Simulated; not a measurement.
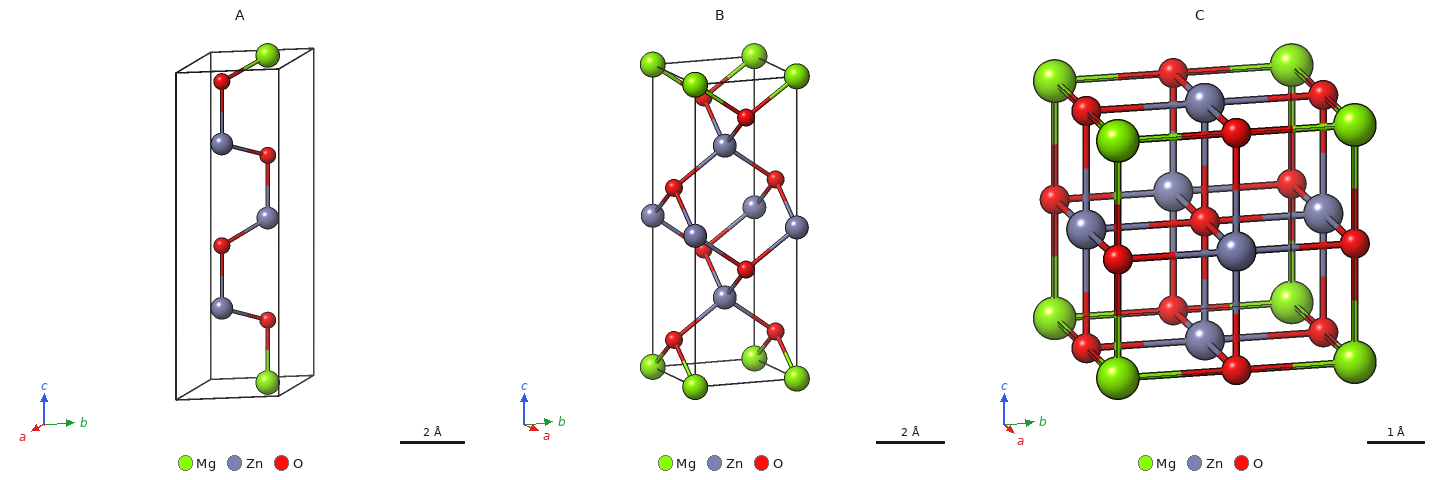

Three structures of MgZn3O4, each relaxed to rest (conventional cells in solid outline, small ones repeated, each panel with its own scale). Method: DFT PBE, scalar-relativistic, plane waves, PAW, without spin polarisation.

Question: Name the structure in each panel.

Answer: A: 8 atoms a cell on a primitive hexagonal lattice, P3m1; B: 8 atoms a cell on a primitive tetragonal lattice, P-4m2; C: 8 atoms a cell on a primitive cubic lattice, Pm-3m.

Question: Rank them by energy, lowest first.

Answer: A, then B (+10 meV/atom) and C (+95 meV/atom), energies at zero smearing.

Question: Collect the results in a table.

Answer:
| panel | structure | E − E(lowest) (meV/atom) | volume (Å³/atom) | gap (eV) |
| --- | --- | --- | --- | --- |
| A | P3m1 | 0 | 12.3 | 1.16 |
| B | P-4m2 | 10 | 12.3 | 1.18 |
| C | Pm-3m | 95 | 10.0 | 1.04 |

Some of these may be structure types tried for this composition rather than known phases, and the most stable form need not be among them. Gaps are taken on the k-mesh, the band path or extra points of each run.

Wall-clock times with 8 atoms in the input: PBE cell relaxation (2 runs), 7.3 s to 2.7 min each on 1 to 2 threads; PBE elastic-constant run, 11 min on one thread. They ran on Arm Neoverse V1 or Intel Xeon 6975P-C (Granite Rapids). Each time covers all that its run computed. The hosts were shared with other jobs. The program was a development build.
